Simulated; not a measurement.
# Run report: Ti, geometry relaxation (part 3 of 3)

Continued. System: Ti (slab, 24 atoms in the cell). Method: DFT PBE, scalar-relativistic, plane waves, PAW, no spin polarisation; cutoff 420 eV, 5×3×1 k-mesh, Gaussian smearing of 0.1 eV. The structure derives from an entry of the Crystallography Open Database. The input holds or restrains some coordinates. It belongs to a series of runs on one base structure; here: clean slab, lower half held.

Geometry of the input (Å; fractional positions):
```
5.8769  0.0000  0.0000
0.0000  9.3013  0.0000
0.0000  0.0000  22.9378
Ti 0.5000  0.3750  0.3706
Ti 0.5000  0.8750  0.3706
Ti 0.0000  0.3750  0.3706
Ti 0.0000  0.8750  0.3706
Ti 0.7500  0.1250  0.4075
Ti 0.7500  0.6250  0.4075
Ti 0.2500  0.1250  0.4075
Ti 0.2500  0.6250  0.4075
Ti 0.7500  0.3750  0.4815
Ti 0.7500  0.8750  0.4815
Ti 0.2500  0.3750  0.4815
Ti 0.2500  0.8750  0.4815
Ti 0.0000  0.1250  0.5185
Ti 0.0000  0.6250  0.5185
Ti 0.5000  0.1250  0.5185
Ti 0.5000  0.6250  0.5185
Ti 0.0000  0.3750  0.5925
Ti 0.0000  0.8750  0.5925
Ti 0.5000  0.3750  0.5925
Ti 0.5000  0.8750  0.5925
Ti 0.2500  0.1250  0.6294
Ti 0.2500  0.6250  0.6294
Ti 0.7500  0.1250  0.6294
Ti 0.7500  0.6250  0.6294
```

## Output, continued
```
  k-point 5: bands = ["-54.9737", "-54.9711", "-54.9606", "-54.9592", "-54.9015", "-54.8979", "-54.8869", "-54.8850", "-54.7472", "-54.7341", "-54.7294", "-54.7184", "-54.6947", "-54.6867", "-54.6828", "-54.6760", "-54.6505", "-54.6490", "-54.6487", "-54.6464", "-54.6366", "-54.6265", "-54.6265", "-54.6166", "-31.4537", "-31.4444", "-31.4337", "-31.4305", "-31.4033", "-31.3904", "-31.3808", "-31.3726", "-31.3246", "-31.3032", "-31.2950", "-31.2798", "-31.2743", "-31.2665", "-31.2641", "-31.2374",
      "-31.2329", "-31.2282", "-31.2246", "-31.2063", "-31.1987", "-31.1967", "-31.1911", "-31.1789", "-31.1501", "-31.1351", "-31.1111", "-31.1046", "-31.0836", "-31.0721", "-31.0581", "-31.0528", "-31.0437", "-31.0418", "-31.0349", "-31.0082", "-31.0006", "-30.9931", "-30.9804", "-30.9555", "-30.9474", "-30.9366", "-30.9365", "-30.9119", "-30.9068", "-30.9023", "-30.8903", "-30.8882", "-30.8819", "-30.8779", "-30.8635", "-30.8567", "-30.8525", "-30.8359", "-30.8356", "-30.8291",
      "-30.8251", "-30.8194", "-30.8168", "-30.8167", "-30.8134", "-30.8099", "-30.7859", "-30.7836", "-30.7604", "-30.7514", "-30.7438", "-30.7436", "-30.7275", "-30.7267", "-30.7232", "-30.7160", "-2.6889", "-2.1203", "-1.8739", "-1.4452", "-1.4346", "-1.0026", "-0.7816", "-0.5427", "-0.4035", "-0.2123", "-0.1093", "-0.0982", "0.1323", "0.1331", "0.2484", "0.2925", "0.3412", "0.3944", "0.4156", "0.5547", "0.5921", "0.6037", "0.6349", "0.8216",
      "0.8448", "0.8938", "0.8980", "0.9298", "0.9319", "0.9633", "1.0295", "1.0973", "1.1966", "1.2077", "1.2193", "1.2566", "1.2823", "1.3189", "1.4873", "1.4907", "1.5977", "1.6475", "1.6535", "1.6587", "1.8387", "1.8537", "1.8625", "1.8998", "1.9655", "2.0035", "2.0407", "2.0518", "2.0983", "2.1186", "2.1792", "2.2304", "2.2439", "2.2725", "2.2810", "2.2838", "2.2858", "2.2939", "2.3882", "2.4270",
      "2.4386", "2.5163", "2.5202", "2.5206", "2.5867", "2.7093", "2.7684", "2.7884", "2.8115", "2.8208", "2.8581", "2.8633", "2.9112"]
--- Relaxed structure (4 steps of the walk, 4 accepted, 0 SCFs on fresh bases) ---
  F+E_penalty+E_count = -59978.27712476 eV   max|allowed force component| = 1.579e-2 eV/Å
  atoms:
    - { symbol: Ti, position: [0.49999999999999994, 0.375, 0.3705670626] }
    - { symbol: Ti, position: [0.49999999999999994, 0.8749999999999999, 0.3705670626] }
    - { symbol: Ti, position: [0.0, 0.375, 0.3705670626] }
    - { symbol: Ti, position: [0.0, 0.8749999999999999, 0.3705670626] }
    - { symbol: Ti, position: [0.75, 0.125, 0.4075479019] }
    - { symbol: Ti, position: [0.75, 0.625, 0.4075479019] }
    - { symbol: Ti, position: [0.24999999999999997, 0.125, 0.4075479019] }
    - { symbol: Ti, position: [0.24999999999999997, 0.625, 0.4075479019] }
    - { symbol: Ti, position: [0.75, 0.375, 0.4815095804] }
    - { symbol: Ti, position: [0.75, 0.8749999999999999, 0.4815095804] }
    - { symbol: Ti, position: [0.24999999999999997, 0.375, 0.4815095804] }
    - { symbol: Ti, position: [0.24999999999999997, 0.8749999999999999, 0.4815095804] }
    - { symbol: Ti, position: [2.4201119823335036e-19, 0.125, 0.5173734210499066] }
    - { symbol: Ti, position: [2.420111982333501e-19, 0.625, 0.5173734210499066] }
    - { symbol: Ti, position: [0.49999999999999994, 0.125, 0.5173734210499066] }
    - { symbol: Ti, position: [0.49999999999999994, 0.625, 0.5173734210499066] }
    - { symbol: Ti, position: [9.989901219162586e-19, 0.375, 0.5878412762624827] }
    - { symbol: Ti, position: [9.989901219162586e-19, 0.8749999999999999, 0.5878412762624827] }
    - { symbol: Ti, position: [0.49999999999999994, 0.375, 0.5878412762624827] }
    - { symbol: Ti, position: [0.49999999999999994, 0.8749999999999999, 0.5878412762624827] }
    - { symbol: Ti, position: [0.24999999999999997, 0.125, 0.6227584551443973] }
    - { symbol: Ti, position: [0.24999999999999997, 0.625, 0.6227584551443973] }
    - { symbol: Ti, position: [0.75, 0.125, 0.6227584551443973] }
    - { symbol: Ti, position: [0.75, 0.625, 0.6227584551443973] }
```

## Trajectory as extended XYZ (Å, eV, eV/Å), 4 frames, from step=1 to step=4
```
24
Lattice="5.8769 0.0000 0.0000 0.0000 9.3013 0.0000 0.0000 0.0000 22.9378" Properties=species:S:1:pos:R:3:forces:R:3 step=1 energy=-59978.12049
Ti    2.9385    3.4880    8.5000    0.0000   0.0000   0.3722
Ti    2.9385    8.1386    8.5000    0.0000   0.0000   0.3722
Ti    0.0000    3.4880    8.5000    0.0000   0.0000   0.3722
Ti    0.0000    8.1386    8.5000    0.0000   0.0000   0.3722
Ti    4.4077    1.1627    9.3483    0.0000   0.0000   0.2169
Ti    4.4077    5.8133    9.3483    0.0000   0.0000   0.2169
Ti    1.4692    1.1627    9.3483    0.0000   0.0000   0.2169
Ti    1.4692    5.8133    9.3483    0.0000   0.0000   0.2169
Ti    4.4077    3.4880   11.0448    0.0000   0.0000  -0.2171
Ti    4.4077    8.1386   11.0448    0.0000   0.0000  -0.2171
Ti    1.4692    3.4880   11.0448    0.0000   0.0000  -0.2171
Ti    1.4692    8.1386   11.0448    0.0000   0.0000  -0.2171
Ti    0.0000    1.1627   11.8930    0.0000   0.0000   0.2171
Ti    0.0000    5.8133   11.8930    0.0000   0.0000   0.2171
Ti    2.9385    1.1627   11.8930    0.0000   0.0000   0.2171
Ti    2.9385    5.8133   11.8930    0.0000   0.0000   0.2171
Ti    0.0000    3.4880   13.5896    0.0000   0.0000  -0.2169
Ti    0.0000    8.1386   13.5896    0.0000   0.0000  -0.2169
Ti    2.9385    3.4880   13.5896    0.0000   0.0000  -0.2169
Ti    2.9385    8.1386   13.5896    0.0000   0.0000  -0.2169
Ti    1.4692    1.1627   14.4378    0.0000   0.0000  -0.3722
Ti    1.4692    5.8133   14.4378    0.0000   0.0000  -0.3722
Ti    4.4077    1.1627   14.4378    0.0000   0.0000  -0.3722
Ti    4.4077    5.8133   14.4378    0.0000   0.0000  -0.3722
24
Lattice="5.8769 0.0000 0.0000 0.0000 9.3013 0.0000 0.0000 0.0000 22.9378" Properties=species:S:1:pos:R:3:forces:R:3 step=2 energy=-59978.26270
Ti    2.9385    3.4880    8.5000    0.0000   0.0000   0.3144
Ti    2.9385    8.1386    8.5000    0.0000   0.0000   0.3144
Ti    0.0000    3.4880    8.5000    0.0000   0.0000   0.3144
Ti    0.0000    8.1386    8.5000    0.0000   0.0000   0.3144
Ti    4.4077    1.1627    9.3483    0.0000   0.0000   0.0422
Ti    4.4077    5.8133    9.3483    0.0000   0.0000   0.0422
Ti    1.4692    1.1627    9.3483    0.0000   0.0000   0.0422
Ti    1.4692    5.8133    9.3483    0.0000   0.0000   0.0422
Ti    4.4077    3.4880   11.0448    0.0000   0.0000  -0.4493
Ti    4.4077    8.1386   11.0448    0.0000   0.0000  -0.4493
Ti    1.4692    3.4880   11.0448    0.0000   0.0000  -0.4493
Ti    1.4692    8.1386   11.0448    0.0000   0.0000  -0.4493
Ti    0.0000    1.1627   11.8650    0.0000   0.0000  -0.1112
Ti    0.0000    5.8133   11.8650    0.0000   0.0000  -0.1112
Ti    2.9385    1.1627   11.8650    0.0000   0.0000  -0.1112
Ti    2.9385    5.8133   11.8650    0.0000   0.0000  -0.1112
Ti    0.0000    3.4880   13.4606    0.0000   0.0000   0.0608
Ti    0.0000    8.1386   13.4606    0.0000   0.0000   0.0608
Ti    2.9385    3.4880   13.4606    0.0000   0.0000   0.0608
Ti    2.9385    8.1386   13.4606    0.0000   0.0000   0.0608
Ti    1.4692    1.1627   14.2429    0.0000   0.0000   0.1431
Ti    1.4692    5.8133   14.2429    0.0000   0.0000   0.1431
Ti    4.4077    1.1627   14.2429    0.0000   0.0000   0.1431
Ti    4.4077    5.8133   14.2429    0.0000   0.0000   0.1431
24
Lattice="5.8769 0.0000 0.0000 0.0000 9.3013 0.0000 0.0000 0.0000 22.9378" Properties=species:S:1:pos:R:3:forces:R:3 step=3 energy=-59978.27712
Ti    2.9385    3.4880    8.5000    0.0000   0.0000   0.3267
Ti    2.9385    8.1386    8.5000    0.0000   0.0000   0.3267
Ti    0.0000    3.4880    8.5000    0.0000   0.0000   0.3267
Ti    0.0000    8.1386    8.5000    0.0000   0.0000   0.3267
Ti    4.4077    1.1627    9.3483    0.0000   0.0000   0.0756
Ti    4.4077    5.8133    9.3483    0.0000   0.0000   0.0756
Ti    1.4692    1.1627    9.3483    0.0000   0.0000   0.0756
Ti    1.4692    5.8133    9.3483    0.0000   0.0000   0.0756
Ti    4.4077    3.4880   11.0448    0.0000   0.0000  -0.3956
Ti    4.4077    8.1386   11.0448    0.0000   0.0000  -0.3956
Ti    1.4692    3.4880   11.0448    0.0000   0.0000  -0.3956
Ti    1.4692    8.1386   11.0448    0.0000   0.0000  -0.3956
Ti    0.0000    1.1627   11.8674    0.0000   0.0000  -0.0158
Ti    0.0000    5.8133   11.8674    0.0000   0.0000  -0.0158
Ti    2.9385    1.1627   11.8674    0.0000   0.0000  -0.0158
Ti    2.9385    5.8133   11.8674    0.0000   0.0000  -0.0158
Ti    0.0000    3.4880   13.4838    0.0000   0.0000   0.0094
Ti    0.0000    8.1386   13.4838    0.0000   0.0000   0.0094
Ti    2.9385    3.4880   13.4838    0.0000   0.0000   0.0094
Ti    2.9385    8.1386   13.4838    0.0000   0.0000   0.0094
Ti    1.4692    1.1627   14.2847    0.0000   0.0000  -0.0003
Ti    1.4692    5.8133   14.2847    0.0000   0.0000  -0.0003
Ti    4.4077    1.1627   14.2847    0.0000   0.0000  -0.0003
Ti    4.4077    5.8133   14.2847    0.0000   0.0000  -0.0003
24
Lattice="5.8769 0.0000 0.0000 0.0000 9.3013 0.0000 0.0000 0.0000 22.9378" Properties=species:S:1:pos:R:3:forces:R:3 step=4 energy=-59978.27713
Ti    2.9385    3.4880    8.5000    0.0000   0.0000   0.3267
Ti    2.9385    8.1386    8.5000    0.0000   0.0000   0.3267
Ti    0.0000    3.4880    8.5000    0.0000   0.0000   0.3267
Ti    0.0000    8.1386    8.5000    0.0000   0.0000   0.3267
Ti    4.4077    1.1627    9.3483    0.0000   0.0000   0.0755
Ti    4.4077    5.8133    9.3483    0.0000   0.0000   0.0755
Ti    1.4692    1.1627    9.3483    0.0000   0.0000   0.0755
Ti    1.4692    5.8133    9.3483    0.0000   0.0000   0.0755
Ti    4.4077    3.4880   11.0448    0.0000   0.0000  -0.3957
Ti    4.4077    8.1386   11.0448    0.0000   0.0000  -0.3957
Ti    1.4692    3.4880   11.0448    0.0000   0.0000  -0.3957
Ti    1.4692    8.1386   11.0448    0.0000   0.0000  -0.3957
Ti    0.0000    1.1627   11.8674    0.0000   0.0000  -0.0158
Ti    0.0000    5.8133   11.8674    0.0000   0.0000  -0.0158
Ti    2.9385    1.1627   11.8674    0.0000   0.0000  -0.0158
Ti    2.9385    5.8133   11.8674    0.0000   0.0000  -0.0158
Ti    0.0000    3.4880   13.4838    0.0000   0.0000   0.0095
Ti    0.0000    8.1386   13.4838    0.0000   0.0000   0.0095
Ti    2.9385    3.4880   13.4838    0.0000   0.0000   0.0095
Ti    2.9385    8.1386   13.4838    0.0000   0.0000   0.0095
Ti    1.4692    1.1627   14.2847    0.0000   0.0000  -0.0002
Ti    1.4692    5.8133   14.2847    0.0000   0.0000  -0.0002
Ti    4.4077    1.1627   14.2847    0.0000   0.0000  -0.0002
Ti    4.4077    5.8133   14.2847    0.0000   0.0000  -0.0002
```

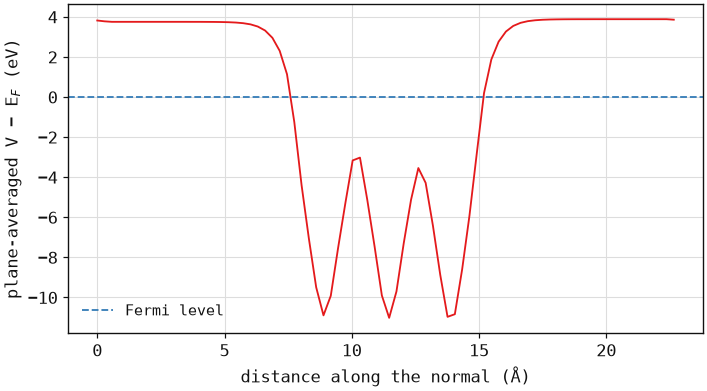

Figure 1. Plane average of the electrostatic potential energy of an electron across the cell, from the Fermi level. The vacuum level lies 3.88 eV above the Fermi level on the upper side and 3.75 eV on the lower.

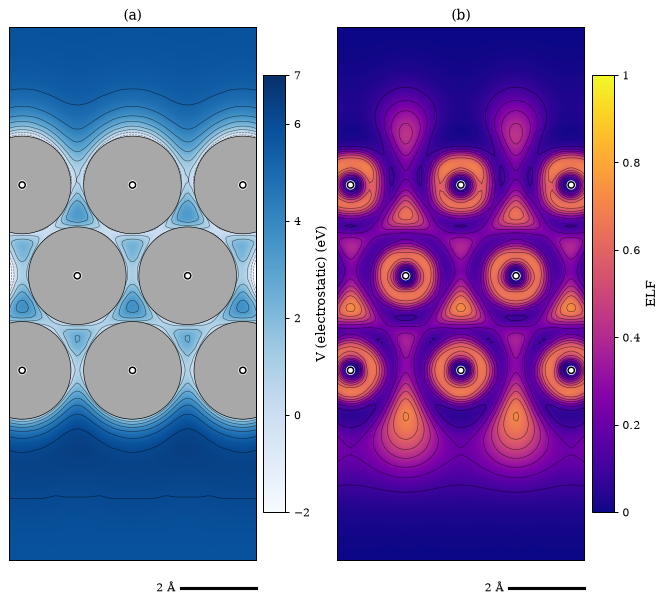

Figure 2. (a) electrostatic potential energy of an electron; (b) electron localisation function on the (010) plane of the calculation cell, a cut from vacuum to vacuum. Circles mark the nuclei in the plane (Ti). Grey discs, where drawn, cover atomic cores. The section cuts through Ti sites. Ti–Ti (2.83 Å): the ELF is about 0.25 at the midpoint; no localised pair between them. Ti–Ti (2.94 Å): the ELF is about 0.30 at the midpoint (no shared electron pair). The strong features right at Ti lie inside the PAW spheres (semicore, d or f shells) and say nothing about bonding. In a PAW calculation such maps are meaningful between the atoms, not at the nuclei.

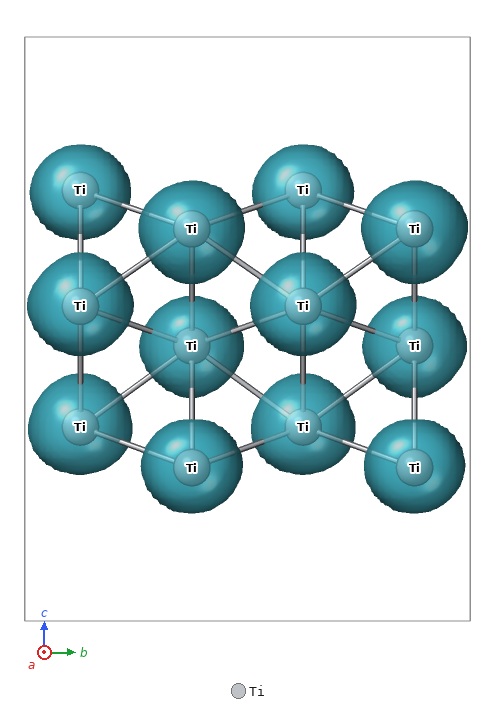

Figure 3. Isosurface of the valence charge density (pseudo) at 0.3 e/Å³ (cyan), seen along the a axis. Sticks mark near contacts. At this value the density breaks into separate islands; it holds about 80 % of the electrons treated as valence (semicore included). It is pinched off along the Ti–Ti (2.83 Å), Ti–Ti (2.87 Å) and Ti–Ti (2.92 Å) contacts. On the grid the lowest density along these lines, outside the cores, is 0.22 e/Å³ (Ti–Ti, 2.83 Å), 0.19 e/Å³ (Ti–Ti, 2.87 Å) and 0.19 e/Å³ (Ti–Ti, 2.92 Å).

## Results in brief

```csv
quantity,value
outcome,converged under the restraints of the input
electrons treated,288
free energy,−59978.2771 eV
"work function, top face",3.88 eV
"work function, bottom face",3.75 eV
Fermi energy,2.024 eV
gap on the k-point mesh,none (metallic)
final volume,1253.84 Å³
work function (upper face),3.88 eV
"largest force (length of the vector) at the end, held atoms and coordinates included",0.396 eV/Å
wall time,3.3 min (CPU time 13 min)
peak memory,4.1 GiB
```

Warnings of the run: the exchange-correlation potential is rough where the density is thin.

Hardware: 4 threads of Arm Neoverse V2. The host was shared, and the program was a development build.
